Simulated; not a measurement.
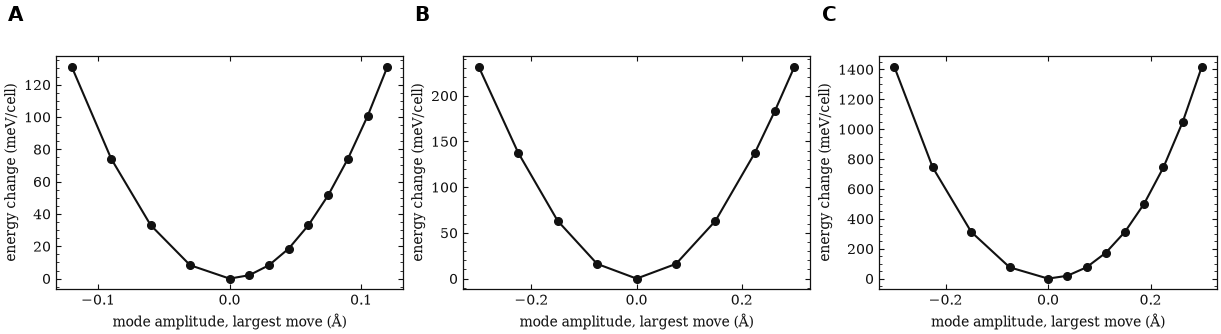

Each panel shows the energy change against mode amplitude for one of these solids: Al₂Cu, Fm-3m (No. 225), 15.7 Å³/atom; Cu, P6_3/mmc (No. 194), 11.5 Å³/atom; GaN, F-43m (No. 216), 11.4 Å³/atom.

Method: a normal mode of the cell frozen into a crystal at growing amplitude, by plane-wave density functional theory with PAW datasets, free energies less that of the undisturbed cell, pressure positive in compression; scalar-relativistic. Level: r2SCAN, no spin polarisation.

> Match the panels to the solids.

A is GaN (energy change from 0.0 meV/cell to 131.1 meV/cell); B is Cu (energy change from 0.0 meV/cell to 231.7 meV/cell); C is Al₂Cu (energy change from 0.0 meV/cell to 1417.8 meV/cell).

Cost: 24 of the runs behind this (r2SCAN single point) needed 4.6 s to 3.9 min of wall time each (median 44 s), on 1 to 2 threads of various Intel Xeon processors. Shared hosts; development build.
